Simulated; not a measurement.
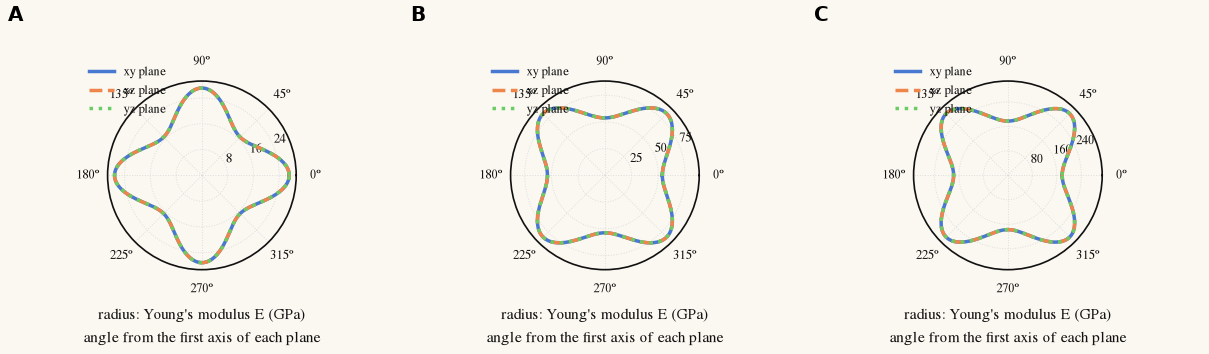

Each panel shows the Young's modulus as a function of direction in the xy, xz and yz planes for one of these solids: GaN, F-43m (No. 216), 11.4 Å³/atom; KBr, Fm-3m (No. 225), 35.9 Å³/atom; ZnSe, F-43m (No. 216), 22.8 Å³/atom.

How it was computed, with an electronic-structure code: all-electron LAPW DFT, no spin polarisation; elastic constants in Voigt order on the axes of the given cell. Level: LDA.

Which panel belongs to which solid?

Answer. A is KBr (E along x, y, z: 27.1, 27.1, 27.1 GPa); B is ZnSe (E along x, y, z: 53.7, 53.7, 53.7 GPa); C is GaN (E along x, y, z: 177, 177, 177 GPa).

For GaN, limits of the calculation: cell stressed by over 3 GPa.

For ZnSe, limits of the calculation: cell stressed by over 3 GPa.

Cost: 3 timed runs behind this (LDA elastic-constant; inputs of 2 atoms) took 12 s to 2.1 min of wall time each, on one thread of various Arm Neoverse and Intel Xeon processors. The hosts were shared, so the times are rough. The program was a development build.
